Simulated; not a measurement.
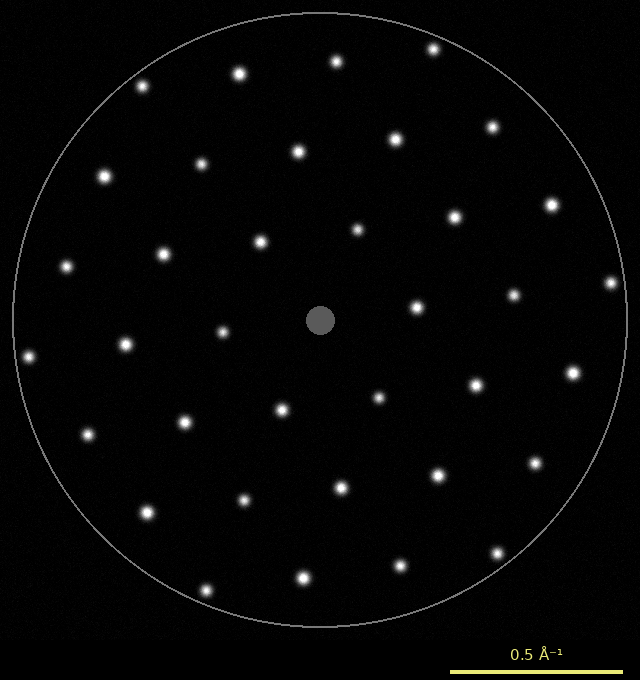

Simulated LEED pattern at 180 eV and normal incidence, from the upper face of a slab model. Spot positions follow from the surface net; brightness is a rough single-scattering estimate from the outer layers, good only for telling present from absent.

Find the real-space surface cell from the pattern.

Answer. The spots form a hexagonal reciprocal net with shortest vectors 0.285 and 0.285 Å⁻¹ at 60.0°. The primitive real-space mesh has edges 4.06 and 4.06 Å at 60.0° (or its supplement) and area 14.3 Å².

The slab has composition AlGaAs2 (8 atoms a cell, 10.9 Å thick). Structure: the end point of a relaxation in a fixed cell with DFT PBE, scalar-relativistic, plane waves, PAW.

```xyz
8
Lattice="4.0572 0.0000 0.0000 -2.0286 3.5137 0.0000 0.0000 0.0000 25.7646" Properties=species:S:1:pos:R:3 pbc="T T T"
Al    2.0286    1.1712    7.4792
As    0.0000    0.0000    8.1913
Ga    0.0000    0.0000   10.8111
As    0.0000    2.3424   11.5950
Al    0.0000    2.3424   14.1494
As    2.0286    1.1712   14.9029
Ga    2.0286    1.1712   17.5095
As    0.0000    0.0000   18.3702
```

Which atoms form the outermost layer?

Answer. The highest atoms of the upper face (within 0.6 Å of the top) are As; the spot positions alone do not show this.

Cost: the PBE relaxation behind this (8 atoms in its input) took 2.1 min (wall time) on one thread (processor not recorded). Command: `dft run input.yaml --threads 1 --pin off --max-ram 3072MiB --backend cpu --events-out ev --progress --plain --runs-dir out`. The program was a development build.
